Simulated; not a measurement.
# SnS (slab): what the fields show

Input

```
crystal:
  lattice:
    - [4.1181592744, 0.0, 0.0]
    - [0.0, 4.1190738607, 0.0]
    - [0.0, 0.0, 17.8766162922]
  atoms:
    - { symbol: Sn, position: [0.5, 0.25, 0.4195424837] }
    - { symbol: S, position: [0.0, 0.75, 0.4350126364] }
    - { symbol: S, position: [0.5, 0.25, 0.5649873636] }
    - { symbol: Sn, position: [0.0, 0.75, 0.5804575163] }
basis:
  ecutwfc: 420
kpoints:
  mp_grid: { grid: [9, 9, 1] }
hamiltonian:
  xc: pbe
scf:
  occupations: { method: gaussian, width: 0.05 }
output:
  forces: true
  stress: true
  eigenvalues: true
  write_density: true
  write_potential: true
  elf: true
  volumetric_format: npy
efield:
  axis: 3
  dipole_correction: true
  ramp_width: 0.04
```

Command:

```sh
dft run input.yaml --threads 1 --pin off --max-ram 2560MiB --backend cpu --events-out ev --progress --plain --runs-dir out
```

Changed on purpose from its base cell (repeats removed: 1).

Level of theory: DFT PBE, scalar-relativistic, plane waves, PAW.

The density is the valence pseudo-density of a PAW calculation; it isn't the true density close to the nuclei.

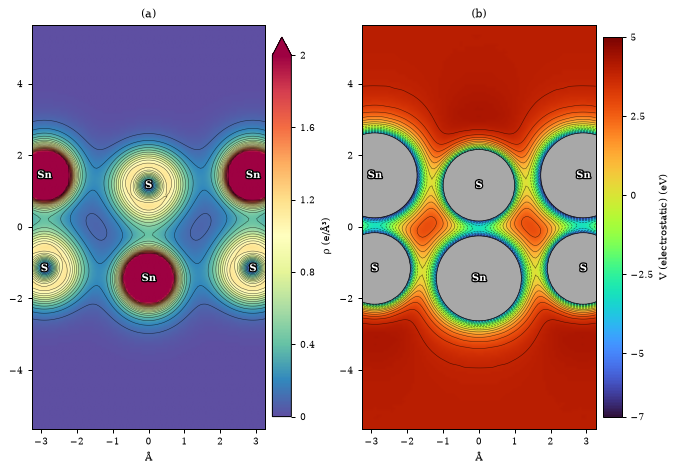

Figure 1. (a) valence pseudo-density; (b) electrostatic potential energy of an electron on the (110) plane of the calculation cell, a cut from vacuum to vacuum. Grey discs cover the atomic cores in the potential map.

Describe what can be read from this map.

Answer. The plane passes through Sn and S nuclei.
Sn–S (2.60 Å): the density is about 0.42 e/Å³ at the midpoint.
Sn–S (2.93 Å): ρ at the midpoint is about 0.23 e/Å³.
The density dies away to nearly zero in the vacuum.
Outside the cores the potential energy rises away from the atoms and is highest in the vacuum; its zero is arbitrary.

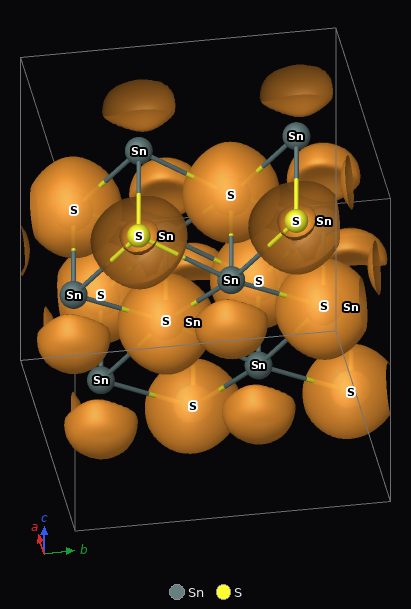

Figure 2. Isosurface of the ELF at 0.65 (orange), seen at an oblique angle. Core shells and regions of very low density are left out. Sticks mark near contacts.

Identify the bonds, lone pairs and shells in this picture.

Answer. At this value the surface marks out two lobes on Sn, pointing away from the bonds (lone pairs) and two regions wrapped around S (the valence shell of each), counted in one cell of 4 atoms. Counts are for one cell; the picture repeats the cell along the surface.


Sn–S (2.60 Å): the ELF peaks at about 0.85 in the valence shell of S, 0.8 Å from its nucleus, and is about 0.55 at the midpoint. Sn–S (2.93 Å): the ELF peaks at about 0.85 in the valence shell of S, 0.8 Å from its nucleus, and drops to about 0.25 between the two atoms.

Metal or insulator at this level of theory?

Answer. It is gapped, with a Kohn–Sham gap of 1.5 eV at the computed k-points (the band edges may lie off the mesh, which would make the gap smaller).

Time and hardware: the PBE single point behind this (4 atoms in its input) took 6.1 s on one thread of AMD EPYC 9R45 (Zen 5), with a peak memory of 0.55 GiB. The host was shared, so the time is rough. The program was a development build.
